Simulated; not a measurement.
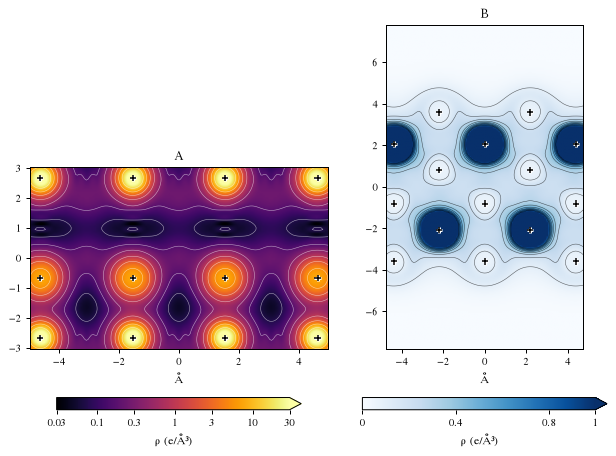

The valence pseudo-density of 2 systems, each on a plane through atoms (crosses mark nuclei in the plane).

All numbers below come from DFT PBE, scalar-relativistic, plane waves, PAW.

System 1: Al$_{2}$Ru (slab), the (110) plane of the calculation cell, a cut from vacuum to vacuum. Not relaxed (largest force 0.9 eV/Å); computed without spin polarisation.

System 2: ZnO, the (010) plane of the conventional cell. Space group Cmc2₁; a cell that goes back to a database of computed crystals (as listed there, or changed since), not necessarily the ambient phase.

```
Zn O
1.0
     3.08329    0.00000    0.00000
     0.00000    5.87761    0.00000
     0.00000    0.00000    5.34500
Zn O
4 4
Direct
  0.00000 0.33875 0.50328
  0.50000 0.83875 0.50328
  0.50000 0.16125 0.00328
  0.00000 0.66125 0.00328
  0.00000 0.34263 0.87703
  0.50000 0.84263 0.87703
  0.50000 0.15737 0.37703
  0.00000 0.65737 0.37703
```

Q: Which map belongs to which system?

A: Panel A is system 2, ZnO: the plane holds Zn and O. Zn–O (2.00 Å): ρ at the midpoint is about 0.56 e/Å³. Panel B is system 1, Al$_{2}$Ru: the plane holds Al and Ru. Al–Ru (2.53 Å): ρ at the midpoint is about 0.41 e/Å³.

Wall time of the runs: PBE single point (6 atoms), 14 s on one thread of Arm Neoverse V2; PBE cell relaxation (8 atoms), 19 s on 8 threads of Arm Neoverse V1. Launch command of the longer: `dft run input.yaml --threads 8 --pin off --max-ram 20480MiB --backend cpu --events-out ev --progress --plain --runs-dir out`. Each time covers all that its run computed. The hosts were shared, and the program was a development build.
